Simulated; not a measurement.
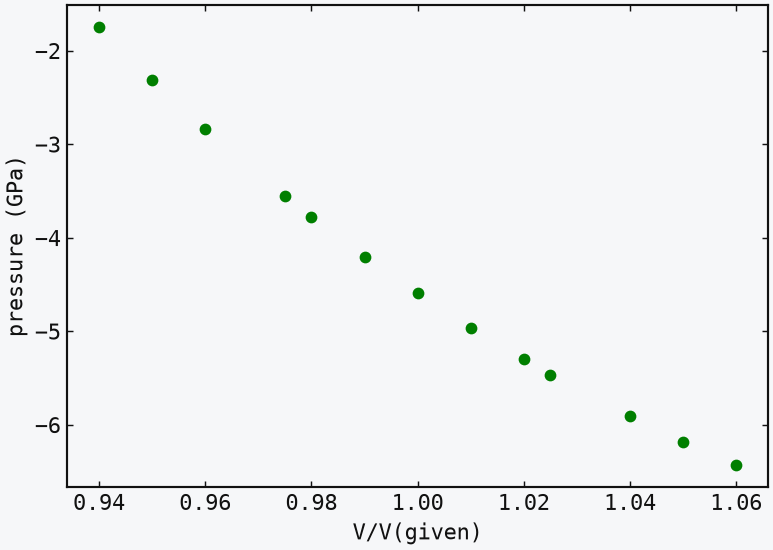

The plot gives the computed pressure against V/V(given) for AgCl, space group Pm-3m (No. 221).

The given structure:
```cif
data_structure
_symmetry_space_group_name_H-M 'P 1'
_symmetry_Int_Tables_number 1
_cell_length_a 3.4340
_cell_length_b 3.4340
_cell_length_c 3.4340
_cell_angle_alpha 90.000
_cell_angle_beta 90.000
_cell_angle_gamma 90.000
_cell_volume 40.49
loop_
_atom_site_label
_atom_site_type_symbol
_atom_site_fract_x
_atom_site_fract_y
_atom_site_fract_z
_atom_site_occupancy
Ag1 Ag 0.00000 0.00000 0.00000 1
Cl1 Cl 0.50000 0.50000 0.50000 1
```

Calculation: periodic Kohn-Sham DFT of a crystal at fixed atoms, scaled to the stated factor times the given cell; pressure positive in compression. Level: PBEsol.

| setting | value |
| --- | --- |
| method | frozen-core PAW |
| relativity | scalar |
| k mesh | 9×9×9 |
| occupations | Fermi–Dirac |
| smearing width | 0.01 eV |
| wave cutoff | 420 eV |
| PAW set | soft_2 |

V(given) is 20.25 Å³/atom.

### How does the pressure vary with V/V(given)?

It falls from −1.745 GPa at V/V(given) 0.940 to −6.432 GPa at 1.060.

Keep in mind: PAW files made with PBE; the volumes run don't bracket the minimum of the energy, so any equilibrium value is extrapolated.

The computed values:

| V/V(given) | pressure (GPa) |
| --- | --- |
| 0.940 | −1.745 |
| 0.950 | −2.308 |
| 0.960 | −2.833 |
| 0.975 | −3.554 |
| 0.980 | −3.778 |
| 0.990 | −4.201 |
| 1.000 | −4.595 |
| 1.010 | −4.961 |
| 1.020 | −5.301 |
| 1.025 | −5.462 |
| 1.040 | −5.910 |
| 1.050 | −6.181 |
| 1.060 | −6.432 |

Time and hardware: 13 timed runs behind this (inputs of 2 atoms) took 2.5 to 8.8 s of wall time each (median 2.6 s), on one thread of Arm Neoverse V2. Launch command: `dft run input.yaml --threads 1 --pin off --max-ram 3072MiB --backend cpu --events-out ev --progress --plain --runs-dir out`. The hosts were shared with other jobs. The program was a development build.
